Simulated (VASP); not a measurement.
LaCu₂

```
CELL_PARAMETERS angstrom
0.00000 0.00000 3.81900
2.17250 -3.76288 0.00000
2.17250 3.76288 0.00000
ATOMIC_POSITIONS crystal
La 0.99926 0.00653 0.99798
Cu 0.49093 0.33857 0.67813
Cu 0.50183 0.67035 0.33771
```

Space group P1; changed on purpose from its base cell (atoms moved at random by about 0.05 A).

Computed with Kohn-Sham DFT of a periodic cell, PBE, VASP PAW PBE potentials, recommended in VASP 6.6.1.

What can the converged valence pseudo-density and electron localisation function tell about the bonding?

Answer. La–Cu (3.09 Å): ρ at the midpoint is about 0.17 e/Å³; the ELF is about 0.15 at the midpoint; no localised pair shows between them.
Cu–Cu (2.53 Å): the density is about 0.29 e/Å³ at the midpoint; the ELF is about 0.30 at the midpoint: no localised pair shows between them.
La–Cu (3.13 Å): the density is about 0.16 e/Å³ at the midpoint; the ELF is about 0.15 at the midpoint (no shared electron pair shows on this line).
La–Cu (3.17 Å): the density is about 0.15 e/Å³ at the midpoint; the ELF is about 0.15 at the midpoint: no shared electron pair shows on this line.

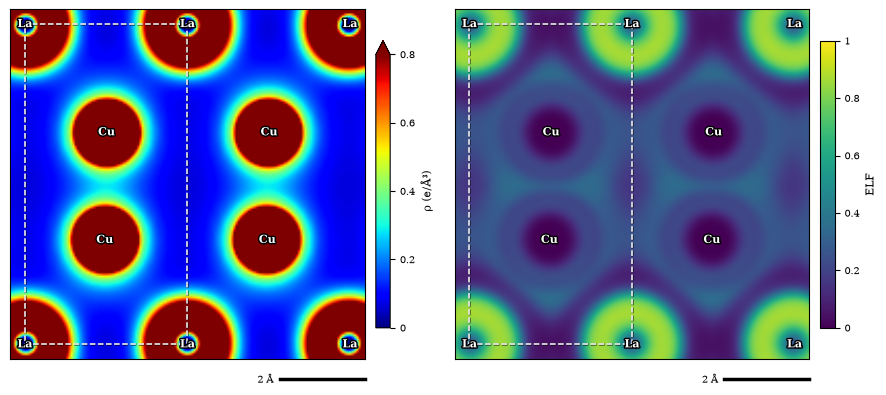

Computed valence pseudo-density and electron localisation function on the (011) plane of the conventional cell, in this order. 

The density is the valence pseudo-density of a PAW calculation; it isn't the true density close to the nuclei.

Time and hardware: the PBE single point behind this (3 atoms in its input) took 4.5 min of wall time on one MPI rank of Intel Xeon Platinum 8488C (Sapphire Rapids). The command was `mpirun -np 1 vasp_std > vasp.out`. The host was shared with other jobs, which can slow a run.
